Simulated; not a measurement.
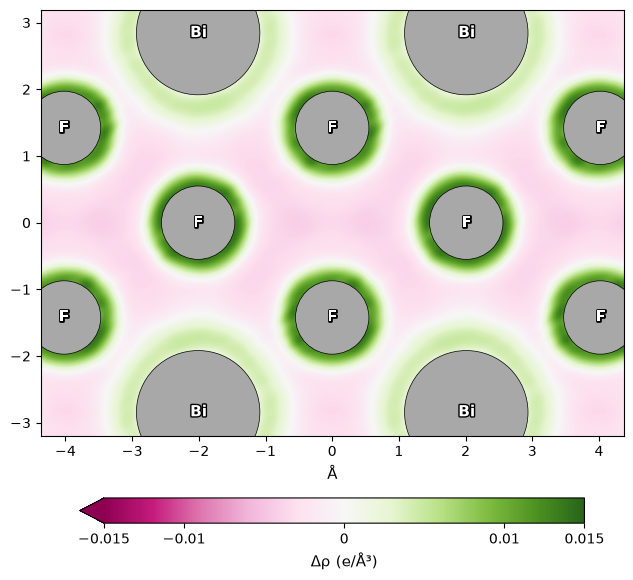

BiF₃. Difference of the valence pseudo-densities of two functionals at the same geometry, on the (11̄0) plane of the calculation cell: PBE0 less LC_WPBE.

Both computed with an electronic-structure code (plane waves, PAW), on the same k-point mesh. Grey discs cover the atomic cores.

```yaml
crystal:
  lattice:
    - [0.00000, 2.84296, 2.84296]
    - [2.84296, 0.00000, 2.84296]
    - [2.84296, 2.84296, 0.00000]
  atoms:
    - { symbol: Bi, position: [0.00000, 0.00000, 0.00000] }
    - { symbol: F, position: [0.50000, 0.50000, 0.50000] }
    - { symbol: F, position: [0.25000, 0.25000, 0.25000] }
    - { symbol: F, position: [0.75000, 0.75000, 0.75000] }
```

Where does the change of functional move the electrons?

Answer. Against LC_WPBE, PBE0 gives more density around Bi (+0.004 e/Å³ on average at 1.1 Å from the nucleus), more density around F (+0.008 e/Å³ on average at 0.7 Å from the nucleus) and less density in the space between the atoms (−0.003 e/Å³ on average).

Wall-clock times with 4 atoms in the input: LC-wPBE single point, 34 s; PBE0 single point, 89 s. They ran on 2 threads (processor not recorded). The times give a sense of scale, and aren't a controlled comparison. The program was a development build.
